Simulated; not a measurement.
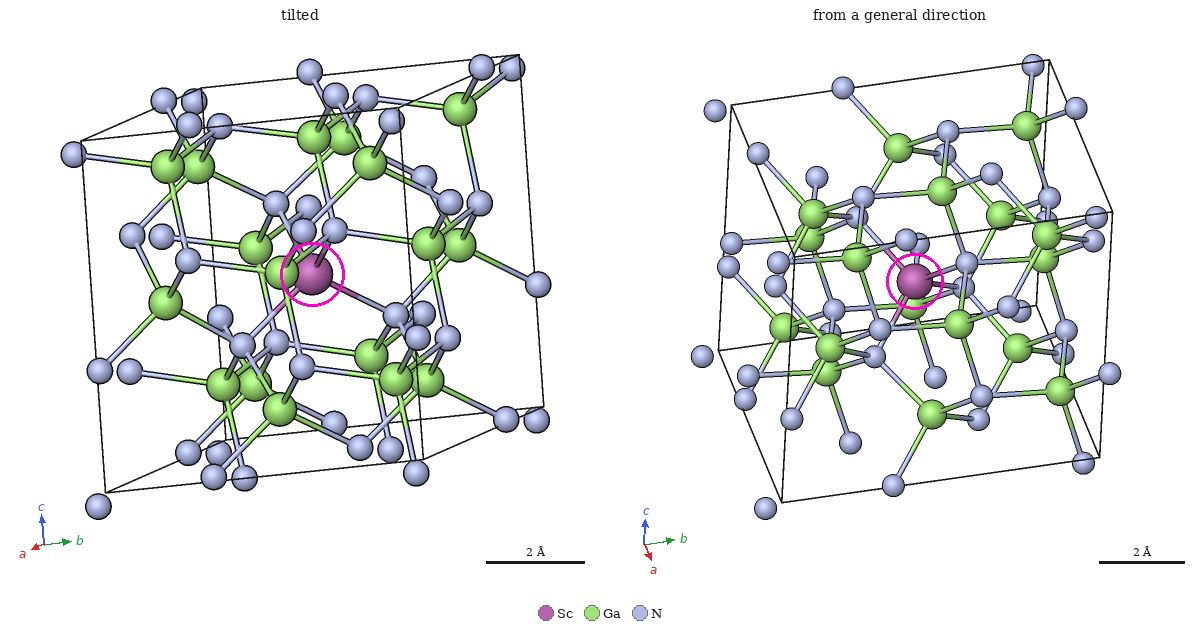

View slightly off an axis and from a general direction, drawn as a ball-and-stick model. One supercell is outlined, and atoms on its boundary appear in each equivalent place. The host is GaN, in a cell of 36 sites, and the cell is neutral. A ring marks the defect's site.

Question: Where does the cell differ from the host, and how?

Answer: Scandium on a gallium site (a substitutional impurity). It is bonded to four N in a tetrahedral arrangement at about 2.1 Å.

The atoms were relaxed in the host's cell with DFT PBE, scalar-relativistic, plane waves, PAW.

Run time: the PBE relaxation behind this (36 atoms in its input) took 30 s on 8 threads of Arm Neoverse V1, with a peak memory of 1.2 GiB. The machine was shared with other jobs. The program was a development build.
